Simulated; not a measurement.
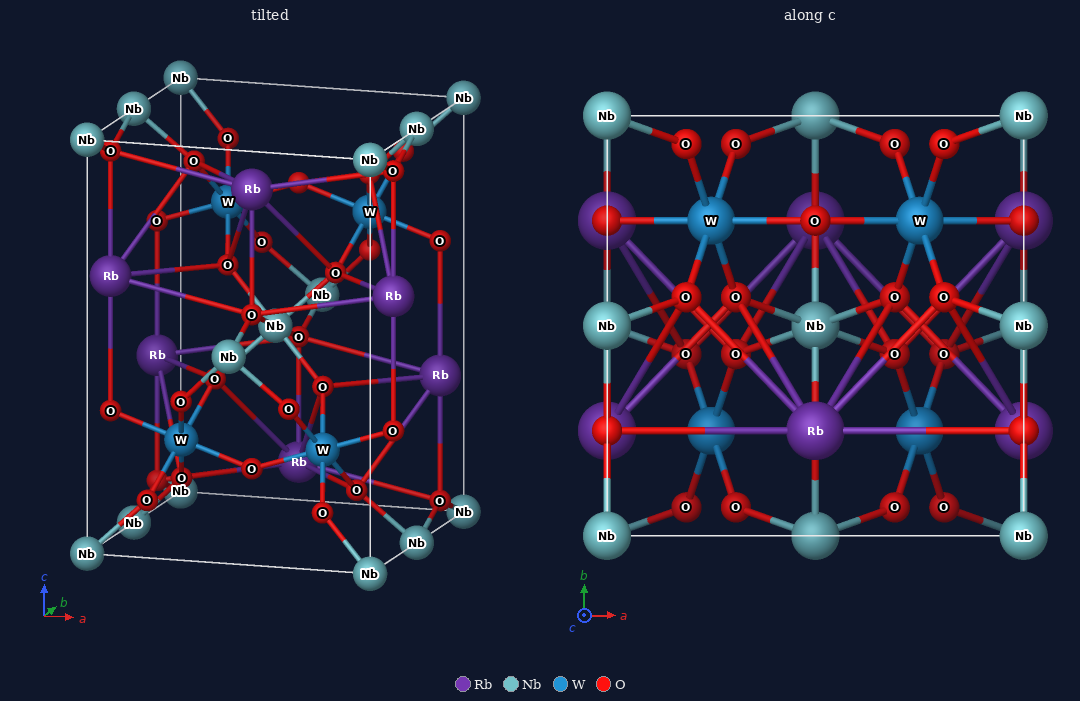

The image is a ball-and-stick drawing of a crystal, viewed slightly off an axis and along the c axis. The box is the conventional unit cell; atoms on or close to its faces, edges and corners are drawn wherever they repeat.

RbNbWO$_{6}$, space group Imma (No. 74), a = 7.293 Å, b = 7.354 Å, c = 10.388 Å, α = 90.00°, β = 90.00°, γ = 90.00°. It derives from a structure listed in the Materials Project. Earlier steps of the study, as a rule a relaxation of our own, may have changed the cell and positions, so they can lie some per cent off the listed ones. It was run through an electronic-structure code as a DFT input.

This one geometry was computed with an electronic-structure code (DFT, plane waves, PAW) at five levels of theory: HSE06, PBE0, PBE, PBE with spin-orbit coupling and r2SCAN. It was relaxed beforehand with r2SCAN.

Question: Which level gives the highest pressure at this volume, and what does that say about its equilibrium volume?

Answer: Highest: PBE (4.0 GPa) and PBE with spin-orbit coupling (3.9 GPa), which points to the largest equilibrium volume. Lowest, with the smallest volume: HSE06 (-2.0 GPa) and PBE0 (-2.0 GPa). Levels within 0.5 GPa of each other can't be told apart.

Question: How does the band gap change with the level of theory?

Answer: PBE with spin-orbit coupling: a gap of 2.72 eV, indirect; PBE: a gap of 2.84 eV, indirect; r2SCAN: a gap of 3.14 eV, indirect; HSE06: a gap of 4.09 eV, indirect; PBE0: a gap of 4.84 eV, indirect.

Question: Collect the results in a table.

Answer:
| level | cutoff (eV) | k-mesh of the run's cell | gap (eV) | pressure (GPa) |
| --- | --- | --- | --- | --- |
| HSE06 | 420 | 4×4×4 | 4.09 | -2.0 |
| PBE0 | 420 | 4×4×4 | 4.84 | -2.0 |
| PBE | 420 | 6×6×6 | 2.84 | 4.0 |
| PBE with spin-orbit coupling | 420 | 6×6×6 | 2.72 | 3.9 |
| r2SCAN | 500 | 6×6×6 | 3.14 | 0.0 |

Gaps are taken on the k-mesh, the band path or extra points of each run.

Time and hardware: 5 timed runs behind this (inputs of 18 atoms) needed 11 s to 2.5 min of wall time each (median 12 s), on one NVIDIA H100 GPU, with 4 threads of AMD EPYC 7R13 (Zen 3). For example: PBE band structure, 11 s; r2SCAN single point, 12 s; PBE0 single point, 2.1 min; HSE06 single point, 2.5 min. Each time covers all that its run computed. The hosts were shared with other jobs. The program was a development build.
